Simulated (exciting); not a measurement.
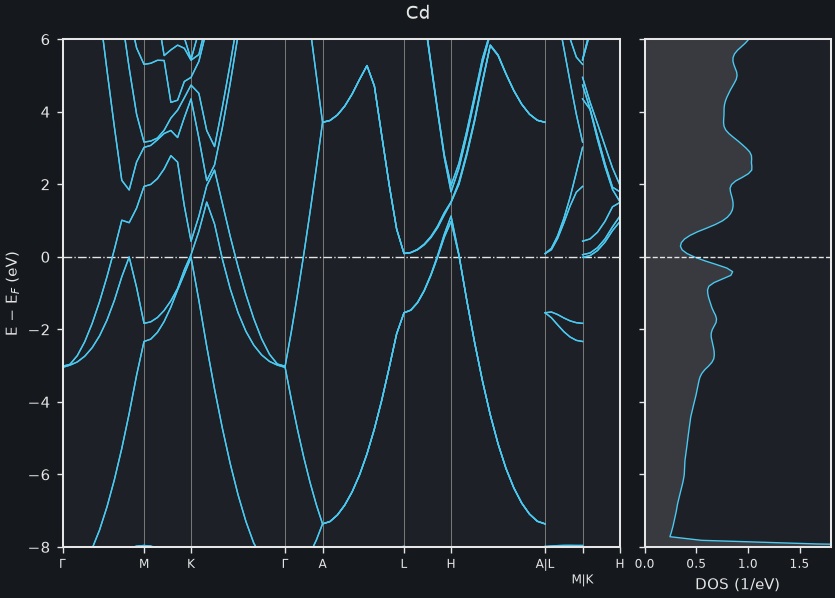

Band structure and density of states. Energies are counted from the Fermi level.

Question: What lattice type does the k path imply?

Answer: A hexagonal (primitive) lattice: the path Γ–M–K–Γ–A–L–H–A|L–M|K–H runs through the special points of its Brillouin zone.

System: hcp Cd, space group P6_3/mmc (No. 194), 2 atoms in the cell; a = 2.979 Å, c = 5.618 Å (hexagonal axes).

Computed with exciting sodium: PBEsol, all-electron LAPW+lo, shipped species files, valence relativity iora*, spin-orbit coupling, no magnetisation, 8×8×4 k mesh, Fermi-Dirac smearing of 0.027 eV.

Question: Is there a gap at the Fermi level?

Answer: A metal: bands cross the Fermi level along this path.

Question: What is the density of states at the Fermi level?

Answer: The density of states at the Fermi level is about 0.51 per eV and cell (mean within 0.25 eV), or 0.25 per atom.

Question: Which levels at M lie nearest to the Fermi level?

Answer: At M the nearest levels lie 1.83 eV below and 1.94 eV above the Fermi level.

The k mesh is thin for a metal, so its Fermi level is uncertain by some hundredths of an eV. The k mesh is thin for a density of states, so fine features aren't converged. Bands are joined in order of energy, so crossings between the computed points show as kinks or gaps.

The PBEsol band structure with spin-orbit coupling behind this (2 atoms in its input) needed 3.6 min on one thread of Arm Neoverse V1. The host was shared with other jobs, which can slow a run.
